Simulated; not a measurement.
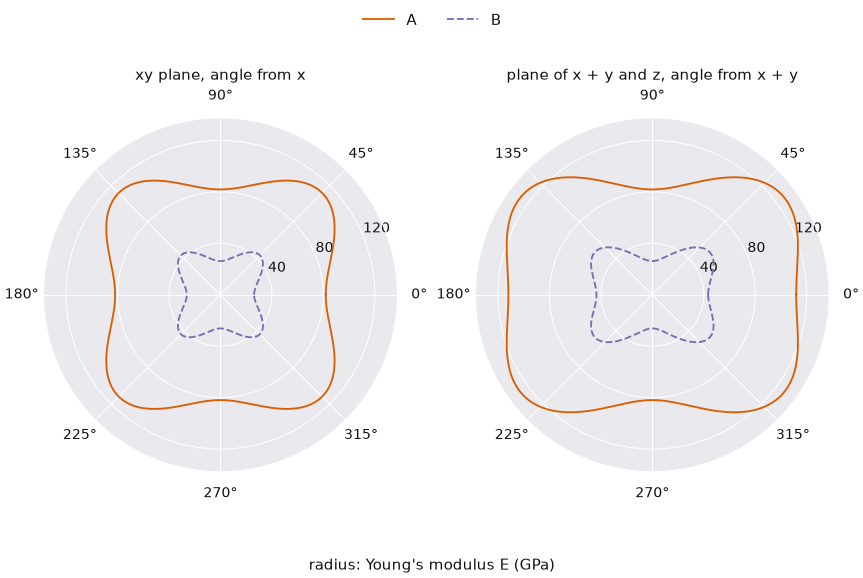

The figure compares two calculations of the directional Young's modulus. The first is for CdTe, space group F-43m (No. 216).

Cell as given: a = 4.533 Å, b = 4.533 Å, c = 4.533 Å, α = 60.00°, β = 60.00°, γ = 60.00°; 2 atoms.

Method: plane-wave DFT, no spin polarisation; elastic constants in Voigt order on the axes of the given cell. Level: LDA.

- k mesh: 5×5×5
- occupations: fixed
- potentials: built-in PAW
- wave cutoff: 420 eV
- density cutoff: 1680 eV
- program settings: xc grid level 1

In the second, Cd is replaced by Be on all its sites, which gives BeTe in the same structure (cell of 21.25 Å³/atom against 32.92).

Which of A and B is the second calculation, and what did the change do?

A. The bulk modulus rises from 46.3 to 65.9 GPa (+42 %), the shear modulus rises from 15.3 to 43.6 GPa (+185 %), the least Young's modulus over all directions rises from 26.1 to 81.8 GPa (+213 %) and the largest rises from 55.6 to 127.4 GPa (+129 %).

Of two timed runs behind this (LDA elastic-constant; inputs of 2 atoms), the shorter took 19 s of wall time and the longer 21 s, on 2 threads of Intel Xeon at 2.5 GHz (Skylake/Cascade Lake) or Intel Xeon at 2.7 GHz. The hosts were shared with other jobs. The program was a development build.
